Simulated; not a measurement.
```
CELL_PARAMETERS angstrom
9.15782 0.00000 0.00000
0.00000 9.15782 0.00000
0.00000 0.00000 5.72906
ATOMIC_POSITIONS crystal
Bi 0.17374 0.32626 0.97183
Bi 0.67374 0.82626 0.47183
Bi 0.17374 0.67374 0.47183
Bi 0.67374 0.17374 0.97183
Bi 0.32626 0.17374 0.47183
Bi 0.82626 0.67374 0.97183
Bi 0.82626 0.32626 0.47183
Bi 0.32626 0.82626 0.97183
Pd 0.00000 0.00000 0.17452
Pd 0.50000 0.50000 0.67452
Pd 0.00000 0.00000 0.67452
Pd 0.50000 0.50000 0.17452
O 0.19081 0.11284 0.16293
O 0.69081 0.61284 0.66293
O 0.88716 0.19081 0.16293
O 0.38716 0.69081 0.66293
O 0.30919 0.38716 0.66293
O 0.80919 0.88716 0.16293
O 0.11284 0.80919 0.16293
O 0.61284 0.30919 0.66293
O 0.30919 0.61284 0.16293
O 0.80919 0.11284 0.66293
O 0.11284 0.19081 0.66293
O 0.61284 0.69081 0.16293
O 0.69081 0.38716 0.16293
O 0.19081 0.88716 0.66293
O 0.38716 0.30919 0.16293
O 0.88716 0.80919 0.66293
```

Space group I4cm.

Level of theory: DFT, PAW plane waves, PBE.

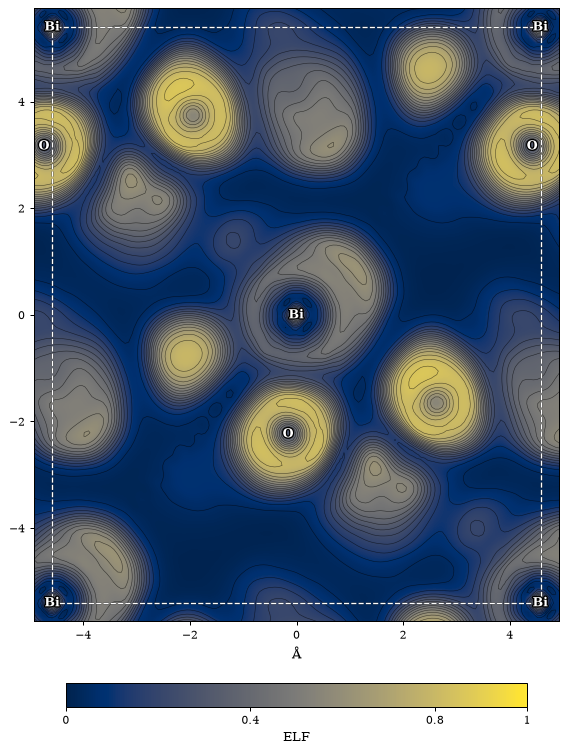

Bi$_{2}$PdO$_{4}$. ELF on the (011) plane of the conventional cell.

### What does the map show?

- The plane passes through Bi and O nuclei.
- Atoms just off the plane (Bi, 0.7 Å away, Pd, 0.6 Å away and O, 0.3 Å away) can leave unmarked features too.
- Bi–O (2.25 Å): the ELF peaks at about 0.80 in the valence shell of O, 0.6 Å from its nucleus, and drops to about 0.25 between the two atoms: no shared electron pair shows on this line.
- The features right at Bi lie inside the PAW spheres, where the map follows smoothed inner orbitals and isn't to be read closely.

Time and hardware: the run behind this (14 atoms in its input) needed 5.4 min of wall time on 2 threads of Arm Neoverse V2. Command: `dft run input.yaml --threads 2 --pin off --max-ram 3584MiB --backend cpu --events-out ev --progress --plain --runs-dir out`. The host was shared, and the program was a development build.
